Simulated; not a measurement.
Consider CoSn.

The calculation's input:

```
crystal:
  lattice:
    - [5.2460399276, 0.0, 0.0]
    - [-2.6230199638, 4.5432038466, 0.0]
    - [0.0, 0.0, 4.1875903]
  atoms:
    - { symbol: Sn, position: [0.0, 0.0, 0.0] }
    - { symbol: Sn, position: [0.3333333333, 0.6666666667, 0.5] }
    - { symbol: Sn, position: [0.6666666667, 0.3333333333, 0.5] }
    - { symbol: Co, position: [0.5, 0.0, 0.0], spin: 2.0 }
    - { symbol: Co, position: [0.5, 0.5, 0.0], spin: 2.0 }
    - { symbol: Co, position: [0.0, 0.5, 0.0], spin: 2.0 }
hamiltonian:
  xc: lda
  pseudopotentials: { kind: paw }
magnetization:
  spin_polarized: true
kpoints:
  mp_grid: { grid: [6, 6, 7] }
scf:
  occupations: { method: fermi_dirac, width: 0.05 }
output:
  forces: true
  stress: true
  eigenvalues: true
  write_density: true
  write_potential: true
  elf: true
  volumetric_format: npy
relax:
  f_tol: 0.01
  max_steps: 40
  cell: { stress_tol: 0.05 }
```

Command:

```sh
dft run input.yaml --threads 2 --pin off --max-ram 5632MiB --backend cpu --events-out ev --progress --plain --runs-dir out
```

Below, planes, directions and counts refer to the conventional cell (a = 5.17 Å, b = 5.17 Å, c = 4.12 Å, α = 90.00°, β = 90.00°, γ = 120.00°).

The fields are those of the run's last geometry, not of the input's.

Space group P6/mmm; a structure from a database of computed crystals, not necessarily the ambient phase; the program warned that a starting moment wasn't kept; spin-polarised, but the moments vanished.

These are results of Kohn-Sham DFT of a periodic cell, LDA, built-in PAW, not measurements.

> What can the converged valence pseudo-density and electron localisation function tell about the bonding?

Co–Sn (2.59 Å): ρ at the midpoint is about 0.36 e/Å³; the ELF is about 0.35 at the midpoint.

> Does the calculation make it a metal, or give it a gap?

It has no gap at the Fermi level at this level of theory.

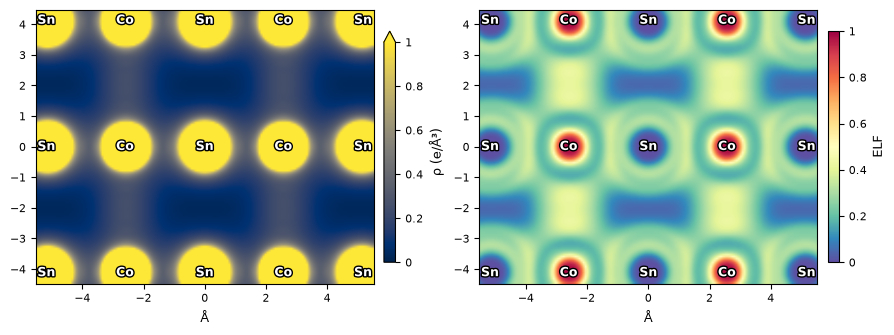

Computed valence pseudo-density and electron localisation function on the (010) plane of the conventional cell, in this order. 

Core electrons are frozen (PAW), and the valence fields are smoothed inside the atomic spheres.

Timing: the LDA cell relaxation behind this (6 atoms in its input) took 40 s of wall time on 2 threads of Intel Xeon 6975P-C (Granite Rapids), with a peak memory of 0.62 GiB. The host was shared, so the time is rough. The program was a development build.
